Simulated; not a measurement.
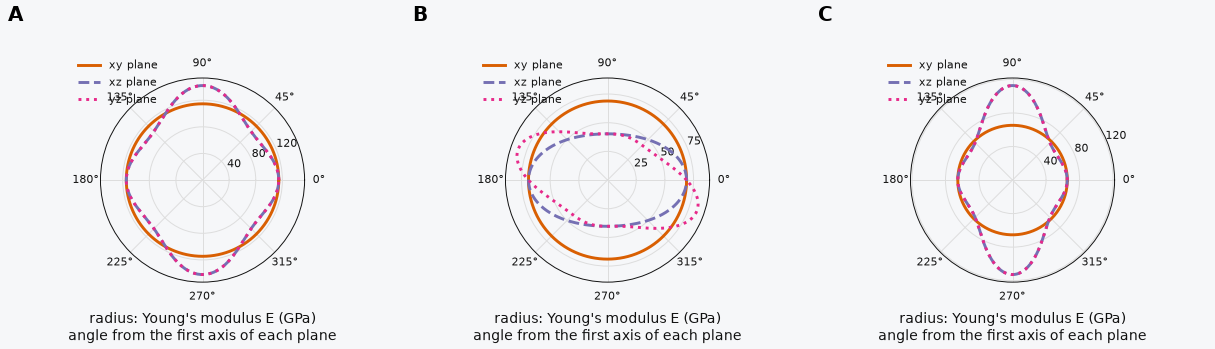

Each panel shows the Young's modulus as a function of direction in the xy, xz and yz planes for one of these solids: TePd, P6_3/mmc (No. 194), 21.0 Å³/atom, ions relaxed; TiTe₂, P-3m1 (No. 164), 25.4 Å³/atom, ions relaxed; ZnO, P6_3mc (No. 186), 11.8 Å³/atom, ions relaxed.

How it was computed, with an electronic-structure code: elastic stress-strain coefficients at zero temperature from small strains of the given cell, Voigt order xx yy zz yz xz xy, Cartesian axes of the cell vectors; plane waves with PAW datasets, Γ-centred k mesh. Level: PBEsol, no spin polarisation.

Question: Which panel belongs to which solid?

Answer: A is ZnO (E along x, y, z: 115, 115, 142 GPa); B is TiTe₂ (E along x, y, z: 68.9, 68.9, 40.3 GPa); C is TePd (E along x, y, z: 65.3, 65.3, 113 GPa).

For TePd, limits of the calculation: metal sensitive to the k mesh.

For TiTe₂, limits of the calculation: metal sensitive to the k mesh.

Run times: 3 timed runs behind this (PBEsol elastic-constant; inputs of 3 to 4 atoms) took 8.7 to 12 min of wall time each, on one thread of Arm Neoverse V2 or Intel Xeon Platinum 8375C (Ice Lake). The hosts were shared, and the program was a development build.
